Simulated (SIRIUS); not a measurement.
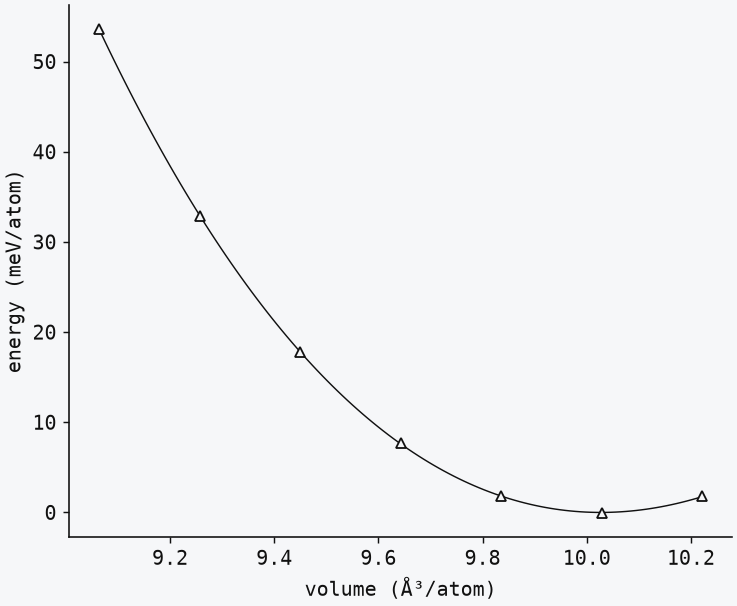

The figure shows the energy against volume.

How it was computed, with SIRIUS 7.12.0: all-electron LAPW DFT, no spin polarisation; energies at scaled volumes of the given cell, shape and fractions fixed, counted from the fit's minimum, third-order Birch-Murnaghan fit. Level: BLYP.

For which of these solids was it computed?
A. Tc, P6_3/mmc (No. 194)
B. CuO, P-6m2 (No. 187)
C. Y, P6_3/mmc (No. 194)

Answer. B, CuO: energy from −0.06 meV/atom to 53.56 meV/atom, V0 10.03 Å³/atom, B0 154 GPa. The others give: Tc, energy from 1 meV/atom to 174 meV/atom, V0 15.04 Å³/atom, B0 268 GPa; Y, energy from 0.00 meV/atom to 23.61 meV/atom, V0 33.34 Å³/atom, B0 38 GPa.

For CuO, limits of the calculation: coarse k mesh; the atomic fractions, and in a volume scan the shape, are frozen while scaling, which makes layered, chain and framework solids too stiff.

For Tc, limits of the calculation: the atomic fractions, and in a volume scan the shape, are frozen while scaling, which makes layered, chain and framework solids too stiff.

For Y, limits of the calculation: the atomic fractions, and in a volume scan the shape, are frozen while scaling, which makes layered, chain and framework solids too stiff.

Cost: 3 timed runs behind this (BLYP equation of state; inputs of 2 to 4 atoms) needed 3.2 to 49 min of wall time each, on 1 to 2 threads of various Arm Neoverse and Intel Xeon processors. The hosts were shared with other jobs.
